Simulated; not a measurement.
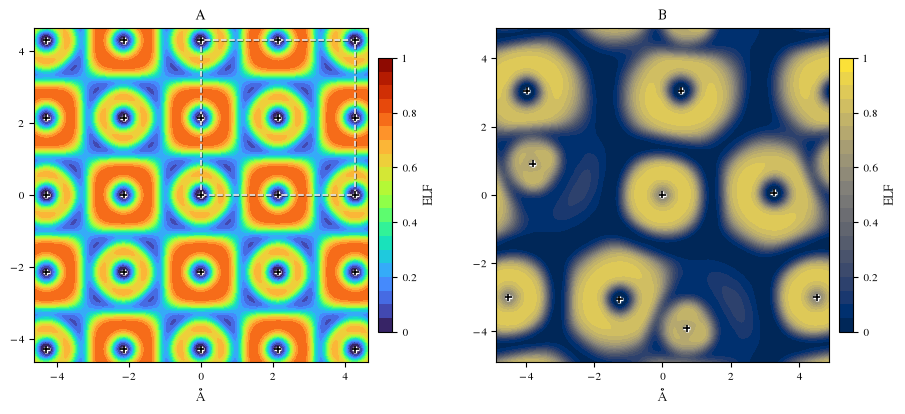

The electron localisation function of 2 systems, each on a plane through atoms (crosses mark nuclei in the plane).

Computed with DFT PBEsol, scalar-relativistic, plane waves, PAW.

System 1: TiC, the (001) plane of the conventional cell. Space group Fm-3m; computed without spin polarisation.

```yaml
crystal:
  lattice:
    - [4.29360, 0.00000, 0.00000]
    - [0.00000, 4.29360, 0.00000]
    - [0.00000, 0.00000, 4.29360]
  atoms:
    - { symbol: Ti, position: [0.00000, 0.00000, 0.00000] }
    - { symbol: Ti, position: [0.50000, 0.50000, 0.00000] }
    - { symbol: Ti, position: [0.50000, 0.00000, 0.50000] }
    - { symbol: Ti, position: [0.00000, 0.50000, 0.50000] }
    - { symbol: C, position: [0.50000, 0.00000, 0.00000] }
    - { symbol: C, position: [0.00000, 0.50000, 0.00000] }
    - { symbol: C, position: [0.00000, 0.00000, 0.50000] }
    - { symbol: C, position: [0.50000, 0.50000, 0.50000] }
```

System 2: K₃VS₄, the (010) plane of the conventional cell. Space group Pnma; computed without spin polarisation.

```
CELL_PARAMETERS angstrom
9.03703 0.00000 0.00000
0.00000 10.44257 0.00000
0.00000 0.00000 9.08936
ATOMIC_POSITIONS crystal
K 0.05243 0.95501 0.20731
K 0.44757 0.04499 0.70731
K 0.55243 0.54499 0.29269
K 0.94757 0.45501 0.79269
K 0.94757 0.04499 0.79269
K 0.55243 0.95501 0.29269
K 0.44757 0.45501 0.70731
K 0.05243 0.54499 0.20731
K 0.13903 0.25000 0.41511
K 0.36097 0.75000 0.91511
K 0.63903 0.25000 0.08489
K 0.86097 0.75000 0.58489
V 0.21803 0.25000 0.98502
V 0.28197 0.75000 0.48502
V 0.71803 0.25000 0.51498
V 0.78197 0.75000 0.01498
S 0.99939 0.25000 0.07891
S 0.50061 0.75000 0.57891
S 0.49939 0.25000 0.42109
S 0.00061 0.75000 0.92109
S 0.19905 0.25000 0.75002
S 0.30095 0.75000 0.25002
S 0.69905 0.25000 0.74998
S 0.80095 0.75000 0.24998
S 0.33347 0.08074 0.05125
S 0.16653 0.91926 0.55125
S 0.83347 0.41926 0.44875
S 0.66653 0.58074 0.94875
S 0.66653 0.91926 0.94875
S 0.83347 0.08074 0.44875
S 0.16653 0.58074 0.55125
S 0.33347 0.41926 0.05125
```

Question: Which map belongs to which system?

Answer: Panel A is system 1, TiC: the plane holds Ti and C. Ti–C (2.15 Å): the ELF peaks at about 0.80 in the valence shell of C, 0.7 Å from its nucleus, and is about 0.30 at the midpoint. Panel B is system 2, K₃VS₄: the plane holds K, V and S. V–S (2.15 Å): the ELF peaks at about 0.85 in the valence shell of S, 0.8 Å from its nucleus, and is about 0.55 at the midpoint.

Cost: of two timed runs behind this (PBEsol cell relaxation; inputs of 2 to 32 atoms), the shorter took 4.1 s of wall time and the longer 3.9 min, on 1 to 8 threads of Intel Xeon 6975P-C (Granite Rapids). Launch command of the longer: `dft run input.yaml --threads 8 --pin off --max-ram 22528MiB --backend cpu --events-out ev --progress --plain --runs-dir out`. The hosts were shared, so the times are rough. The program was a development build.
